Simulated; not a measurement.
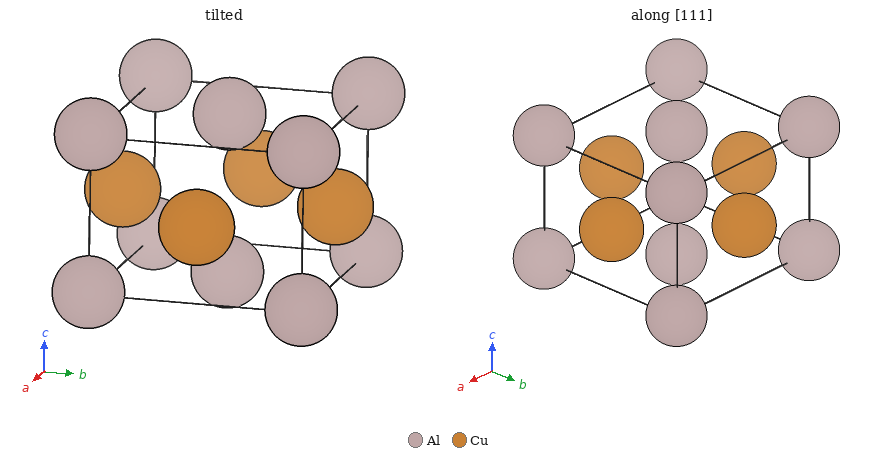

An orthographic spheres-only view of the structure, slightly off an axis and along [111]. One conventional unit cell is framed, with atoms on its boundary repeated.

Characterise what is shown.

- The structure is one of AlCu.
- The atoms follow space group Cm (No. 8); the Bravais lattice is base-centred monoclinic.
- It has 4 atoms to the cell (2 Al, 2 Cu).

The cell started as a structure listed in the Materials Project. The cell was then strained or its atoms displaced on purpose. It went into a calculation with the program.

At this level of theory the cell isn't at rest (stretched, at -10 GPa), so its distances can differ from those at equilibrium, the more so the softer the solid.

Time and hardware: the PBEsol single point behind this (2 atoms in its input) took 14 s on one thread (processor not recorded). The program was a development build.
